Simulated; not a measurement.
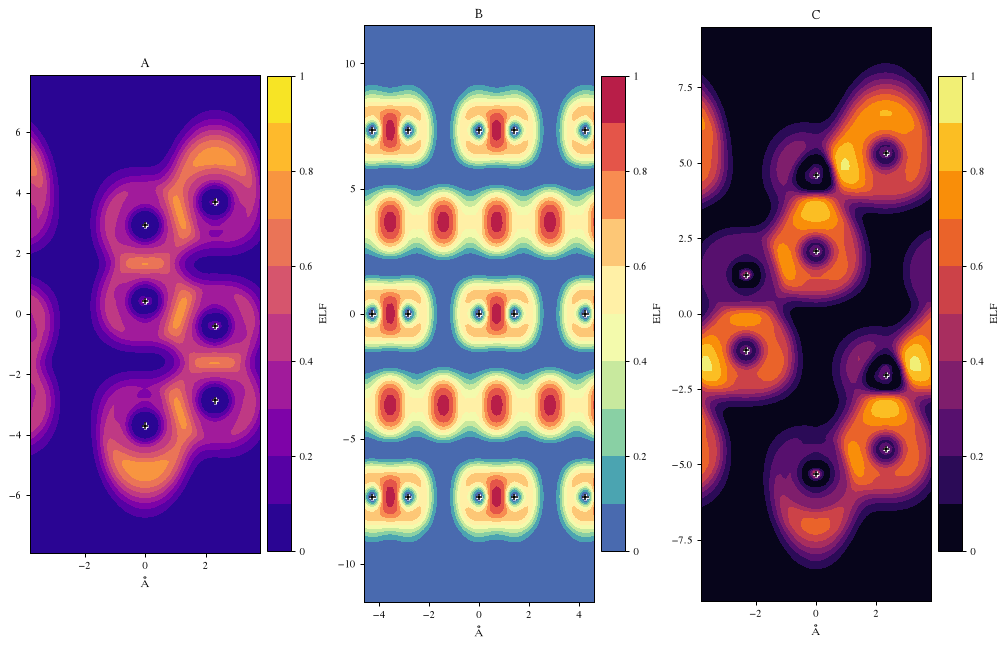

The ELF of 3 systems, each on a plane through atoms (crosses mark nuclei in the plane).

Theory: DFT PBEsol, scalar-relativistic, plane waves, PAW.

System 1: C (slab), the (110) plane of the calculation cell, a cut from vacuum to vacuum. 

```xyz
10
Lattice="2.4592 0.0000 0.0000 -1.2296 2.1292 0.0000 0.0000 0.0000 29.6464" Properties=species:S:1:pos:R:3 pbc="T T T"
C     0.0000    0.3548    7.5000
C     0.0000    1.7744    7.5000
C     1.2296    0.3548   11.1616
C     1.2296    1.7744   11.1616
C     0.0000    0.3548   14.8232
C     0.0000    1.7744   14.8232
C     1.2296    0.3548   18.4848
C     1.2296    1.7744   18.4848
C     0.0000    0.3548   22.1465
C     0.0000    1.7744   22.1465
```

System 2: Ge (slab), the (110) plane of the calculation cell, a cut from vacuum to vacuum. Relaxed with some atoms held in place (force components of up to 0.3 eV/Å remain on those).

```yaml
crystal:
  lattice:
    - [3.99697, 0.00000, 0.00000]
    - [-1.99848, 3.46148, 0.00000]
    - [0.00000, 0.00000, 24.42634]
  atoms:
    - { symbol: Ge, position: [0.33333, 0.66667, 0.34798] }
    - { symbol: Ge, position: [0.66667, 0.33333, 0.38196] }
    - { symbol: Ge, position: [0.66667, 0.33333, 0.48301] }
    - { symbol: Ge, position: [0.33333, 0.66667, 0.51663] }
    - { symbol: Ge, position: [0.33333, 0.66667, 0.61956] }
    - { symbol: Ge, position: [0.66667, 0.33333, 0.65125] }
```

System 3: AlGaAs₂ (slab), the (110) plane of the calculation cell, a cut from vacuum to vacuum. Relaxed with some atoms held in place (force components of up to 0.7 eV/Å remain on those).

### Which map belongs to which system?

Panel A is system 2, Ge: the plane holds Ge. Ge–Ge (2.43 Å): the ELF peaks at about 0.75 between the atoms. Panel B is system 1, C: the plane holds C. C–C (1.42 Å): the ELF peaks at about 0.95 between the atoms. Panel C is system 3, AlGaAs₂: the plane holds Ga, As and Al. Al–As (2.42 Å): the ELF peaks at about 0.90 between the atoms.

Wall time of the runs: PBEsol single point (10 atoms), 43 s on one thread; PBEsol relaxation (2 runs, 6 to 8 atoms), 69 s to 4 min each on 2 threads. They ran on Intel Xeon at 2.7 GHz. Launch command of the longest: `dft run input.yaml --threads 2 --pin off --max-ram 5120MiB --backend cpu --events-out ev --progress --plain --runs-dir out`. The times give a sense of scale, and aren't a controlled comparison. The hosts were shared with other jobs. The program was a development build.
